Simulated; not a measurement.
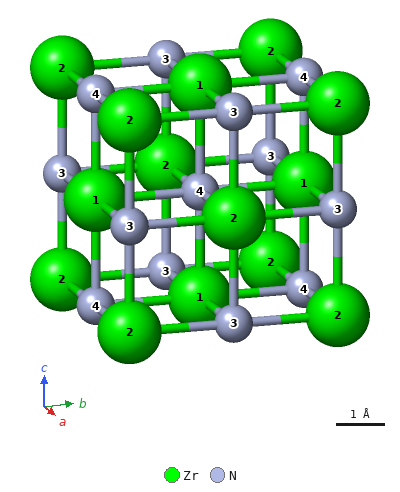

Figure 1. The input geometry (ball-and-stick view of the cell 2 times as large as that of the calculation, set on its symmetry axes, seen slightly off an axis; atoms are numbered from 1 in the order of the input).

Run report: ZrN, single-point calculation

System: ZrN (Fm-3m, 4 atoms in the cell).
Method: DFT, PBE, plane waves, PAW.

The structure derives from an entry of the Crystallography Open Database. The run did not end well. Figures and captions count atoms from 1; the log counts them from 0 in places.

**Input file**
```yaml
crystal:
  lattice:
    - [0.0, -2.2973258794, -2.2973258794]
    - [0.0, 2.2973258794, -2.2973258794]
    - [4.5946517588, 0.0, 0.0]
  atoms:
    - { symbol: Zr, position: [0.5, 0.5, 0.5], spin: -2.0 }
    - { symbol: Zr, position: [0.0, 1.0, 0.0], spin: -1.0 }
    - { symbol: "N", position: [0.5, 0.5, 0.0], spin: -1.0 }
    - { symbol: "N", position: [0.0, 0.0, 0.5], spin: 4.0 }
basis:
  ecutwfc: 420
kpoints:
  mp_grid: { grid: [18, 18, 14] }
hamiltonian:
  xc: pbe
scf:
  occupations: { method: gaussian, width: 0.15 }
output:
  forces: true
  eigenvalues: true
  stress: true
magnetization:
  spin_polarized: true
```

Launch command:
```bash
dft run input.yaml --threads 2 --pin off --max-ram 5120MiB --backend cpu --events-out ev --progress --plain --runs-dir out
```

**The program's output**
```
Warning: where an SCF of this run starts from atoms to list the orders of its open shells, N (site 3, from 0) starts with 3.00 μB on its 2p shell, in the place of the 4.00 μB that the deck gives it: its open shells can hold no more by Hund's first rule. To start from spheres of the given moment, type scf.initial_density.shell_occupations: []
Engine: dft, x86_64-unknown-linux-gnu
Pseudopotentials: kind: paw
Pseudopotential: Zr, paw, valence charge 12, recommended cutoff 420 eV (normal), Zr.paw
Pseudopotential: N, paw, valence charge 5, recommended cutoff 420 eV (normal), N.paw
Functional definition: PBE
  parameter kappa = 0.804
  parameter beta = 0.06672455060314922
  exchange = pbe_x(kappa = kappa, mu = beta*pi^2/3)
  correlation = pbe_c(beta = beta)
Crystal: 4 atoms, lattice volume = 48.498 Å³
Basis set: ecut = 420 eV, 927 PW (Γ), exchange–correlation on 48×48×64 points (8 copies of the dense FFT grid, shifted against one another)
Bands: 26, of which v1, the nominal top of the filled ones, is band 17 counted from 1 (16 counted from 0)
Symmetry: 16 space group operations
Space group: P4/mmm (ITA 123), of the structure as read, at distance tolerance 3.6e-5 Å
Magnetic group: BNS 123.339 (UNI 999), of the structure as read, at distance tolerance 3.6e-5 Å
k-points: 440 of 4536
Non-local potential: Zr, projectors of the file, l = 0: 3, l = 1: 2, l = 2: 2, l = 3: 2
Non-local potential: N, projectors of the file, l = 0: 2, l = 1: 2, l = 2: 1
PAW form: soft (Blöchl's): semilocal exchange-correlation on the pseudo side does not see the compensation charge
PAW one-centre angular grid: Zr, 590 points (default); XC on 64 Gauss nodes
PAW one-centre angular grid: N, 110 points (default); XC on 64 Gauss nodes
Initial density: superposition of atomic densities (chi_scale 0.1, normalization cell, long waves kept (reshape's long-wave potential 0.00 eV rms))
Starting moments: Σ|m| = 8 μB on 4 of 4 sites
Starting magnetic order: compensated ferrimagnet; no operation exchanges its spin sublattices
Initial wavefunctions: pseudopotential atomic-orbital guess
Functional: x = pbe(κ = 0.804, μ = 0.2195149727645171), c = pbe(β = 0.06672455060314922)
iter 1 solved again at ethr=1.28e-3 eV; its pass at ethr=3.10e-3 eV (dr2=4.35e-1 eV) is discarded
SCF iter   1: F=—  HF=-9139.657244 eV  |F-HF|=—  |Δ(HF+E_count)|=         —  Δρ=1.13e-1 (↑1.13e-1 ↓9.78e-2)  dr2=4.34e-1  dr2_m=4.77e0  M=-0.188 μB ∫|m|=0.613 μB  β_m=0.30  ethr=1.28e-3  ⟨swp⟩=1.0  Hψ=117177  notcnv=0
Mixer restart at iter 1: flushing history
preconditioner: auto → Kerker (q_TF=auto, 2.571 Å⁻¹)  [metal: Δε(μ)=0.003 eV  Ē_g=10.509 eV  σ=0.150 eV  W_gap=0.01  n_scr=14 (ndim 8)  ℏωp=22.6 eV  f_vac=0.000  D(μ)=1.39/eV (n_scr^D=6)]
spin=Collinear: Kerker preconditioning applied to the charge; magnetization (m = ρ↑ − ρ↓) channel mixes plain (no charge-response kernel on spin).
SCF iter   2: F=—  HF=-9139.994003 eV  |F-HF|=—  |Δ(HF+E_count)|=   3.37e-1  Δρ=7.73e-2 (↑7.73e-2 ↓7.38e-2)  dr2=8.38e-2  dr2_m=2.49e0  M=-0.148 μB ∫|m|=0.494 μB  β_m=0.65  ethr=1.28e-3  ⟨swp⟩=2.0  Hψ=35107  notcnv=0  defer=3
SCF iter   3: F=—  HF=-9142.569024 eV  |F-HF|=—  |Δ(HF+E_count)|=    2.58e0  Δρ=1.57e-2 (↑9.22e-3 ↓1.57e-2)  dr2=2.38e-1  dr2_m=3.64e-2  M=-0.038 μB ∫|m|=0.124 μB  β_m=0.82  ethr=2.46e-4  ⟨swp⟩=2.4  Hψ=49554  notcnv=0  defer=2081
SCF iter   4: F=—  HF=-9142.606622 eV  |F-HF|=—  |Δ(HF+E_count)|=   3.76e-2  Δρ=3.68e-3 (↑3.68e-3 ↓3.28e-3)  dr2=1.04e-2  dr2_m=1.06e-4  M=-0.006 μB ∫|m|=0.016 μB  β_m=0.91  ethr=2.46e-4  ⟨swp⟩=2.1  Hψ=41474  notcnv=0  defer=2128
SCF iter   5: F=—  HF=-9142.627694 eV  |F-HF|=—  |Δ(HF+E_count)|=   2.11e-2  Δρ=7.65e-4 (↑7.65e-4 ↓4.62e-4)  dr2=2.74e-4  dr2_m=7.61e-5  M=-0.002 μB ∫|m|=0.007 μB  β_m=0.96  ethr=3.06e-5  ⟨swp⟩=2.0  Hψ=32851  notcnv=0  defer=2119
SCF iter   6: F=—  HF=-9142.628202 eV  |F-HF|=—  |Δ(HF+E_count)|=   5.07e-4  Δρ=2.58e-4 (↑2.58e-4 ↓1.65e-4)  dr2=8.63e-5  dr2_m=2.64e-6  M=-0.001 μB ∫|m|=0.002 μB  β_m=0.98  ethr=8.06e-7  ⟨swp⟩=2.1  Hψ=34298  notcnv=0  defer=2119
SCF iter   7: F=—  HF=-9142.628318 eV  |F-HF|=—  |Δ(HF+E_count)|=   1.17e-4  Δρ=4.55e-5 (↑3.02e-5 ↓4.55e-5)  dr2=2.20e-6  dr2_m=1.70e-7  M=-0.000 μB ∫|m|=0.000 μB  β_m=0.99  ethr=2.54e-7  ⟨swp⟩=2.0  Hψ=30851  notcnv=0  defer=2119
SCF iter   8: F=—  HF=-9142.628319 eV  |F-HF|=—  |Δ(HF+E_count)|=   1.05e-6  Δρ=8.58e-6 (↑8.40e-6 ↓8.58e-6)  dr2=1.40e-7  dr2_m=7.85e-10  M=-0.000 μB ∫|m|=0.000 μB  β_m=0.99  ethr=6.48e-9  ⟨swp⟩=2.0  Hψ=29813  notcnv=0  defer=2119
SCF iter   9: F=—  HF=-9142.628319 eV  |F-HF|=—  |Δ(HF+E_count)|=   3.34e-8  Δρ=1.80e-6 (↑8.41e-7 ↓1.80e-6)  dr2=1.70e-9  dr2_m=4.34e-10  M=0.000 μB ∫|m|=0.000 μB  β_m=1.00  ethr=4.12e-10  ⟨swp⟩=2.0  Hψ=30619  notcnv=0  defer=2119
SCF iter  10: F=—  HF=-9142.628319 eV  |F-HF|=—  |Δ(HF+E_count)|=   1.04e-9  Δρ=4.41e-7 (↑4.41e-7 ↓2.67e-7)  dr2=2.91e-10  dr2_m=1.98e-11  M=0.000 μB ∫|m|=0.000 μB  β_m=1.00  ethr=5.00e-12  ⟨swp⟩=2.0  Hψ=36193  notcnv=0  defer=2119
SCF iter  11: F=-9142.628319 eV  HF=-9142.628319 eV  |F-HF|=2.36e-11  |Δ(HF+E_count)|=  4.73e-11  Δρ=9.75e-8 (↑9.28e-8 ↓9.75e-8)  dr2=2.61e-11  dr2_m=2.52e-13  M=0.000 μB ∫|m|=0.000 μB  ethr=1.00e-12  ⟨swp⟩=5.9  Hψ=77314  notcnv=0
SCF 1 converged in 11 iterations: F = -9142.628319 eV  dr2 = 2.61e-11
  greatest PAW one-centre occupation: 0.995 electrons in one spin orbital (limit 2), on the Zr atom at site 1 (counted from 0), in its partial waves of l = 0
```

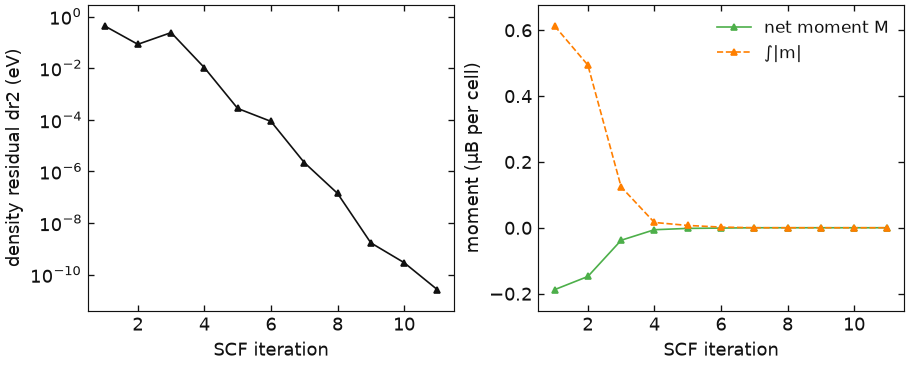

Figure 2. Convergence of the self-consistent field: density residual dr2 and magnetic moment against the SCF iteration. The run ended after 11 iterations. The net moment goes from −0.2 to 0.0 μB per cell, and ∫|m| falls to zero.

```
Step cancelled. What follows is not a result of the run: it is the report of the last solve that finished, which converged after 11 SCF iterations.
Magnetization: 0.0000 μB (17.0000 up, 17.0000 down)
Absolute magnetization: 0.0000 μB (∫|ρ↑−ρ↓|, with the PAW one-centre terms)
Spin contamination: 0.0000 ħ² per cell (⟨S²⟩ above its minimum at these occupations)
Per-site moments (μB) at R_I (Å): [(1.2756983355401423e-7, 0.9476469252525002), (7.051140451952837e-8, 0.9476469252525002), (-7.36275691603156e-8, 0.9476469252525002), (-2.140834058539203e-7, 0.9476469252525002)]
Free energy (F): -9142.628319 eV
Harris-Foulkes:  -9142.628319 eV  (|F-HF|=2.36e-11)
Internal energy: -9142.612995 eV  (E = F + TS)
E sigma→0 (E₀):  -9142.620657 eV
Entropy (-TS):   -0.015325 eV (-3.831 meV/atom)
Fermi energy:    17.566698 eV
--- Per-component energies (eV) ---
  E_band       = -55.910123
  E_kinetic    = 934.312316
  E_local      = -1253.022636  (includes V_loc(G=0)·N_el)
  E_nonlocal   = 246.287086
  E_hartree    = 377.134267
  E_xc         = -448.337190
  E_vxc        = -541.226306  (∫ρ·V_xc dr)
  E_paw        = -6160.805119  (= ΣΔE_a)
  E_vpaw       = -196.529352  (= ΣTr[D̂ρ^β])
  E_aug_tail   = 0.000236  (compensation charges beyond the density's cutoff)
  E_ewald      = -2838.181955
  E_smearing   = -0.015325  (= −TS)
  E_closure    = 0.000000  (closes the sum)
  Σ components = -9142.628319   (vs F -9142.628319, Δ=0.00e0)
--- Forces (eV/Å), atoms counted from 1 ---
  atom   1  Zr     0.00000000     0.00000000     0.00000000
  atom   2  Zr     0.00000000     0.00000000     0.00000000
  atom   3  N      0.00000000    -0.00000000     0.00000000
  atom   4  N      0.00000000    -0.00000000    -0.00000000
  max |Σ_I F_I| component: 8.87e-31 eV/Å
--- Stress (GPa, compression-positive) ---
        0.035083      -0.000000       0.000000
       -0.000000       0.010568       0.000000
        0.000000       0.000000       0.010568
  P = ⅓ Tr σ = 0.0187 GPa (0.187 kbar)
--- Band table (eV; the first three rows and the last of 880) ---
  k-point 0 ↑: bands = ["-32.0411", "-31.8594", "-10.5731", "-10.0184", "-10.0184", "-9.6700", "-9.6696", "-9.6696", "1.3089", "1.8479", "12.9938", "14.1105", "14.4042", "14.4042", "14.9151", "14.9154", "14.9154", "17.1660", "17.1660", "17.1663", "19.1318", "19.1321", "20.3761", "20.9022", "22.0469", "22.0469"]
  k-point 1 ↑: bands = ["-32.0389", "-31.8617", "-10.5651", "-10.0141", "-10.0141", "-9.6855", "-9.6741", "-9.6741", "1.3432", "1.8689", "12.9088", "14.1372", "14.3919", "14.3919", "14.6649", "14.8573", "14.8573", "17.1054", "17.2814", "17.2814", "19.1503", "19.3510", "20.4935", "20.8746", "22.0251", "22.0251"]
  k-point 2 ↑: bands = ["-32.0322", "-31.8685", "-10.5410", "-10.0014", "-10.0014", "-9.7303", "-9.6872", "-9.6872", "1.4418", "1.9281", "12.6771", "14.0787", "14.2171", "14.3575", "14.3575", "14.7193", "14.7193", "16.9327", "17.5931", "17.5931", "19.2047", "19.7481", "20.7944", "20.9441", "21.9521", "21.9521"]
  k-point 439 ↓: bands = ["-31.8588", "-31.8588", "-10.3017", "-10.3017", "-10.3017", "-10.3017", "-10.0800", "-10.0800", "2.4337", "2.4337", "12.1542", "12.1542", "12.8261", "12.8261", "12.8261", "12.8261", "18.5754", "18.5754", "18.5754", "18.5754", "22.0577", "22.0577", "22.1224", "22.1224", "23.4269", "23.4269"]
End of that report.
Error: SIGTERM received: cancelled by the caller after 0 completed passes of a stability check
```

**What the run reported**

```tsv
quantity	value
outcome	stopped at the time limit
space group (tolerance 0.01 Å)	Fm-3m (225)
hardware	2 threads of Intel Xeon @ 2.70GHz, 189 GiB of memory available, shared host
wall time	53 s (CPU time 95 s)
peak memory	1 GiB
```

Settings chosen away from the usual ones: magnetization set to {"spin_polarized": true}. The run was cut off by its time limit, so the output is incomplete.
